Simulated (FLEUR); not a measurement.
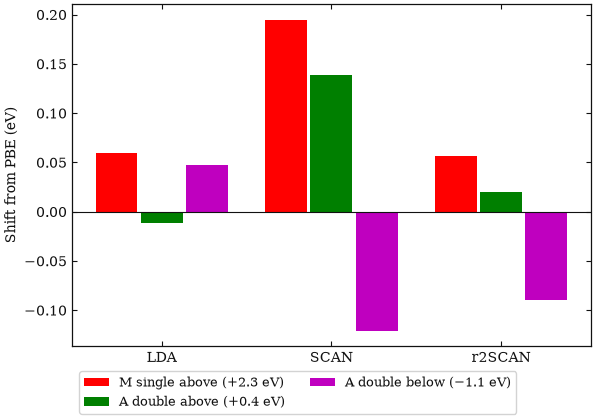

Levels near the Fermi level of AlB2-type HfB₂, space group P6/mmm, 3 atoms in the cell (a = 3.140 Å, c = 3.480 Å (hexagonal axes)), a metal, by four methods on one cell, as shifts from PBE. Each level is counted from the Fermi level of its run and named by k point, degeneracy (spin aside) and side; the legend gives its PBE energy.

Question: Which method departs most from PBE, and how?

Answer: SCAN: it moves M single above by +0.20 eV, A double above by +0.14 eV and A double below by −0.12 eV. At these levels the other methods stay within 0.09 eV of PBE.

```csv
method,M single above (eV),A double above (eV),A double below (eV)
LDA,2.32,0.39,−1.01
PBE,2.26,0.40,−1.06
SCAN,2.45,0.54,−1.18
r2SCAN,2.31,0.42,−1.15
```

Settings. LDA: all-electron, 10×10×8 k mesh, Fermi-Dirac smearing of 0.05 eV (FLEUR). PBE: all-electron, 10×10×8 k mesh, Fermi-Dirac smearing of 0.05 eV (FLEUR MaX-R8.1 (later development tree)). SCAN: all-electron, 10×10×8 k mesh, Fermi-Dirac smearing of 0.05 eV (FLEUR). r2SCAN: all-electron, 10×10×8 k mesh, Fermi-Dirac smearing of 0.05 eV (FLEUR MaX-R8.1 (later development tree)). No run carries moments or holds spin-orbit coupling.

Spin-orbit coupling is left out, which matters for Hf. SCAN and r2SCAN: the meta-GGA is that of a development version, with a GGA for the radial functions and cores and without core tails. The Fermi levels are those of this mesh and smearing.

Wall times with 3 atoms in the input: LDA band structure, 37 s; r2SCAN band structure, 72 s; SCAN band structure, 86 s; PBE single point, 88 s. They ran on one thread of various AMD EPYC and Arm Neoverse processors. Launch command of the longest: `inpgen -f crystal.txt -profile fastHighL; fleur_MPI`. This isn't a like-for-like benchmark. The hosts were shared with other jobs.
